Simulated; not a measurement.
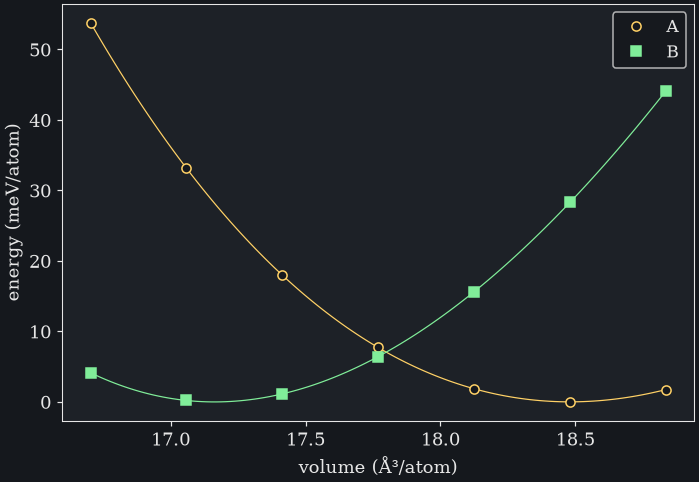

The figure compares two calculations of the energy against volume, each curve from its own zero. The first is for SnO, space group P4/nmm (No. 129).

The cell holds 4 atoms.

Method: plane-wave DFT, no spin polarisation; energies at scaled volumes of the given cell, shape and fractions fixed, counted from the fit's minimum, third-order Birch-Murnaghan fit. Level: LDA.

| setting | value |
| --- | --- |
| k mesh | 7×7×6 |
| occupations | Fermi–Dirac |
| smearing width | 0.05 eV |
| potentials | built-in PAW |
| wave cutoff | 420 eV |
| density cutoff | 1680 eV |

In the second, the level changes from LDA to PBE.

> Which of A and B is the second calculation, and what did the change do?

A. The equilibrium volume rises from 17.16 to 18.48 Å³/atom (+7.7 %) and the bulk modulus falls from 102 to 84 GPa (−18 %). As usual, the local density approximation binds more tightly than this gradient-corrected functional.

For both, limits of the calculation: the atomic fractions, and in a volume scan the shape, are frozen while scaling, which makes layered, chain and framework solids too stiff.

V0 and the bulk modulus come from third-order Birch–Murnaghan fits.

Wall-clock times with 4 atoms in the input: PBE single point (7 runs), 1.8 to 2.9 s each; LDA single point (7 runs), 1.8 to 2.8 s each; PBE equation of state, 16 s; LDA equation of state, 17 s. They ran on 2 threads of Arm Neoverse V2. The times give a sense of scale, and aren't a controlled comparison. The hosts were shared, so the times are rough. The program was a development build.
